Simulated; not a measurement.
Input file:

```
crystal:
  lattice:
    - [0.0, 2.8379008, 2.8379008]
    - [2.8379008, 0.0, 2.8379008]
    - [2.8379008, 2.8379008, 0.0]
  atoms:
    - { symbol: Al, position: [0.0, 0.0, 0.0] }
    - { symbol: As, position: [0.25, 0.25, 0.25] }
basis:
  ecutwfc: 500
kpoints:
  mp_grid: { grid: [8, 8, 8] }
hamiltonian:
  xc: r2scan
scf:
  occupations: { method: gaussian, width: 0.02 }
output:
  forces: true
  stress: true
  eigenvalues: true
  write_density: true
  write_potential: true
  elf: true
  volumetric_format: npy
relax:
  adjacent_minimum: "off"
  f_tol: 0.005
  max_steps: 80
  cell: { stress_tol: 0.05 }
```

Run with:

```sh
dft run input.yaml --threads 8 --pin off --max-ram 20480MiB --backend cpu --events-out ev --progress --plain --runs-dir out
```

Below, planes, directions and counts refer to the conventional cell (a = 5.68 Å, b = 5.68 Å, c = 5.68 Å, α = 90.00°, β = 90.00°, γ = 90.00°).

The fields are those of the run's last geometry, not of the input's.

Space group F-43m; a cell that goes back to a database of computed crystals (as listed there, or changed since), not necessarily the ambient phase.

Computed with an electronic-structure code, DFT r2SCAN, scalar-relativistic, plane waves, PAW.

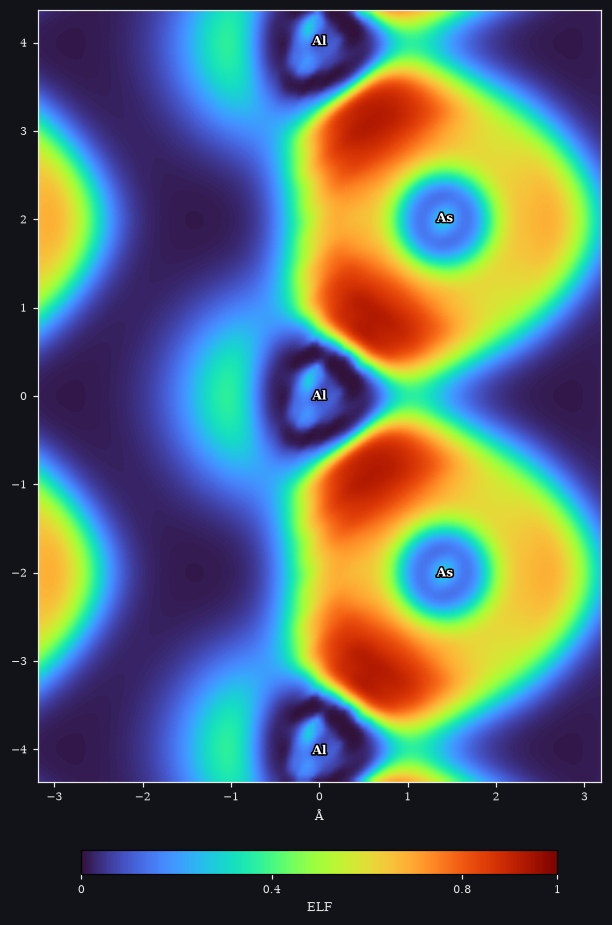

AlAs. ELF on the (110) plane of the conventional cell.

Core electrons are frozen (PAW), and the valence fields are smoothed inside the atomic spheres.

Question: What do the fields say about this system?

Answer: The plane passes through Al and As nuclei. Al–As (2.46 Å): the ELF peaks at about 0.95 between the atoms, as expected for a shared electron pair.

Question: Does the calculation give a band gap?

Answer: It is gapped, with a Kohn–Sham gap of 1.8 eV on the k-point mesh (the band edges may lie off the mesh, which would make the gap smaller).

A run of the r2SCAN cell relaxation behind this (2 atoms in its input) took 5.5 s (wall time) on 8 threads of Intel Xeon at 2.7 GHz, with a peak memory of 0.53 GiB. The host was shared, so the time is rough. The program was a development build.
